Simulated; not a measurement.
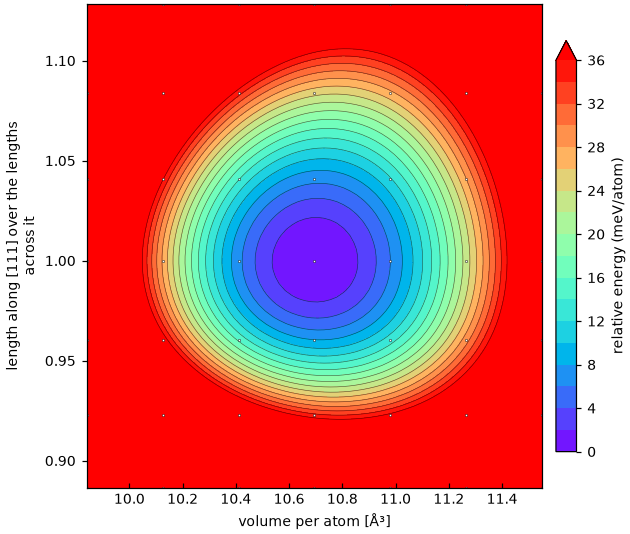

HfO₂ (Fm-3m, No. 225; 3 atoms in the cell). The energy is mapped over volume and the cell's shape. The first coordinate is: volume per atom; the second: length along [111] over the lengths across it, relative to the cubic cell. Nothing is relaxed (fractional coordinates fixed). The scan uses a 7 × 7 grid. Points are written as (first, second). Energies are in meV/atom, from the lowest grid point. All numbers below come from an electronic-structure code, DFT PBEsol, scalar-relativistic, plane waves, PAW. Settings: cutoff 520 eV, k-mesh 8×8×8, gaussian smearing 0.05 eV, no spin polarisation.

In the figure: filled contours, dots at the grid points, one colour for all values above the top of the scale. Between grid points the surface is interpolated.

Where is the minimum, and how stiff is the well along each coordinate?

The interpolated minimum is at volume per atom ≈ 10.695 Å³, the second coordinate ≈ 1.000. The curvatures there are about 0.46 eV/(Å³)² and 27 eV, with a cross term of about 0 eV/Å³ (per cell of 3 atoms). Round the minimum the two coordinates are nearly uncoupled.

PAW datasets: the set soft_1.

Timing: the run behind this (3 atoms in its input) took 5.9 min of wall time on one thread of Arm Neoverse N1. Launch command: `dft run input.yaml --threads 1 --pin off --max-ram 2048MiB --backend cpu --events-out ev --progress --plain --runs-dir out`. The host was shared, and the program was a development build.
